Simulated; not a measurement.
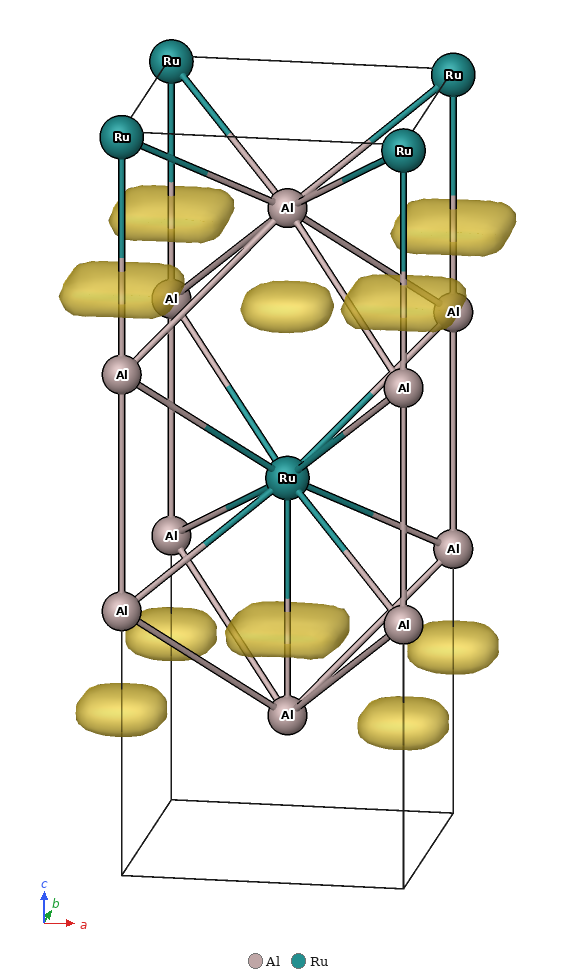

Figure 1: Al2Ru. Isosurface of the electron localisation function at 0.65 (yellow), seen slightly off an axis. Core shells and regions of very low density are left out. Sticks mark near contacts.

Space group I4mm; a cell that goes back to a database of computed crystals (as listed there, or changed since), not necessarily the ambient phase; not relaxed (largest force 1.5 eV/Å); computed pressure about 2 GPa in this cell; computed without spin polarisation.

Theory: DFT PBEsol, scalar-relativistic, plane waves, PAW.

The calculation's input:

```
crystal:
  lattice:
    - [-1.560678882, 1.560678882, 4.2115520738]
    - [1.560678882, -1.560678882, 4.2115520738]
    - [1.560678882, 1.560678882, -4.2115520738]
  atoms:
    - { symbol: Al, position: [0.6733226118, 0.6733226118, 0.0] }
    - { symbol: Al, position: [0.3551704468, 0.3551704468, 0.0] }
    - { symbol: Ru, position: [-0.0076064763, -0.0076064763, 0.0] }
basis:
  ecutwfc: 420
kpoints:
  mp_grid: { grid: [22, 22, 22] }
hamiltonian:
  xc: pbesol
scf:
  occupations: { method: gaussian, width: 0.15 }
output:
  forces: true
  stress: true
  eigenvalues: true
  write_density: true
  write_potential: true
  elf: true
  volumetric_format: npy
```

Launched as:

```sh
dft run input.yaml --threads 2 --pin off --max-ram 5120MiB --backend cpu --events-out ev --progress --plain --runs-dir out
```

Below, planes, directions and counts refer to the conventional cell (a = 3.12 Å, b = 3.12 Å, c = 8.42 Å, α = 90.00°, β = 90.00°, γ = 90.00°).

> What do the ELF domains correspond to?

At this value the surface marks out two lobes of the valence shell of Al pointing towards Ru (polar bonds) and two pockets between the atoms, centred on no nucleus (multi-centre or interstitial), counted in one cell of 6 atoms. Any copies at cell faces, edges or corners count once.

Values along some short contacts:
Al–Ru (2.49 Å): the ELF is about 0.40 at the midpoint. Al–Al (2.68 Å): the ELF is about 0.50 at the midpoint.

> Does the calculation give a band gap?

It is metallic or semimetallic at this level of theory: no gap opens.

Timing: the PBEsol single point behind this (3 atoms in its input) needed 29 s (wall time) on 2 threads of Intel Xeon Platinum 8488C (Sapphire Rapids), with a peak memory of 0.87 GiB. The host was shared with other jobs. The program was a development build.
